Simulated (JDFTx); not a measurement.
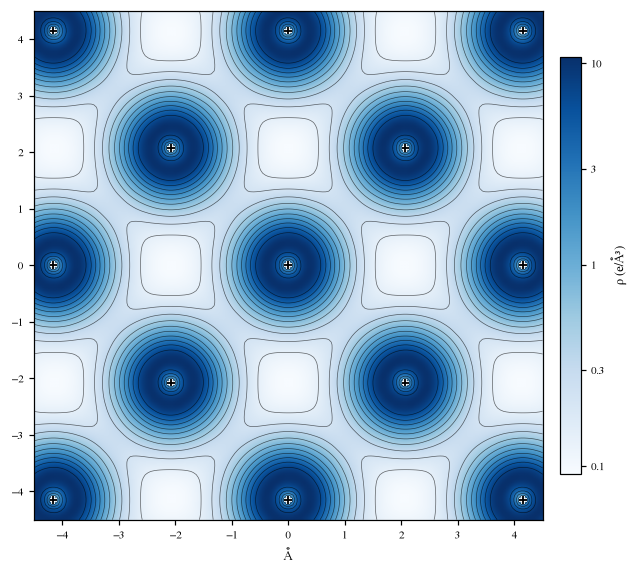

The valence electron density on a plane through atoms (crosses mark nuclei in the plane).

Computed with JDFTx, Kohn-Sham DFT of a periodic cell, PBEsol, PseudoDojo-SR-PBEsol-0.4.1-standard.

Candidates:
A. Au, a = 4.15 Å, b = 4.15 Å, c = 4.15 Å, α = 90.00°, β = 90.00°, γ = 90.00°. Space group Fm-3m; computed pressure about −8 GPa in this cell.
B. MgBr2, a = 3.82 Å, b = 3.82 Å, c = 6.55 Å, α = 90.00°, β = 90.00°, γ = 120.00°. Space group P-3m1.

**Which candidate gave the map?**

Candidate A: Au on the (100) plane of the conventional cell, which holds Au. Au–Au (2.93 Å): the density is about 0.27 e/Å³ at the midpoint.

Time and hardware: of two timed runs behind this, the shorter took 24 s of wall time and the longer 15 min, on 1 to 2 threads of Arm Neoverse V1 or Intel Xeon Platinum 8375C (Ice Lake). The hosts were shared, so the times are rough.
